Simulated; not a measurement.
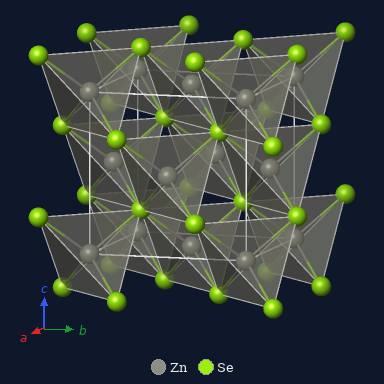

System: ZnSe, space group F-43m (No. 216). The picture shows the conventional cell.

Starting cell:
```
Zn Se
1.0
     0.00000    2.83380    2.83380
     2.83380    0.00000    2.83380
     2.83380    2.83380    0.00000
Zn Se
1 1
Direct
  0.00000 0.00000 0.00000
  0.25000 0.25000 0.25000
```

How it was computed, with an electronic-structure code: volume and cell lengths of one structure relaxed by several density functionals; plane waves with PAW datasets, Γ-centred k mesh. All runs: no spin polarisation.

```tsv
setting	value
occupations	Gaussian
smearing width	0.02 eV
```

The space group named is that of the starting cell.

Predict the volume by functional. The cases: PBE; PBEsol; PBE+D3(BJ).

PBEsol gives 22.35 Å³/atom, PBE+D3(BJ) 22.59 Å³/atom and PBE 23.54 Å³/atom. The gap on the k mesh, in eV, is 1.154 for PBE, 1.238 for PBEsol and 1.318 for PBE+D3(BJ).

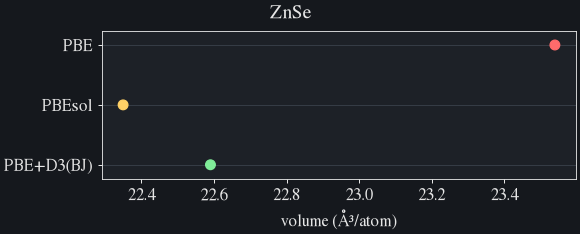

Time and hardware: 3 of the runs behind this (inputs of 2 atoms) took 6 to 12 s of wall time each, on 1 to 2 threads of Arm Neoverse V1 or Intel Xeon 6975P-C (Granite Rapids). The hosts were shared with other jobs. The program was a development build.
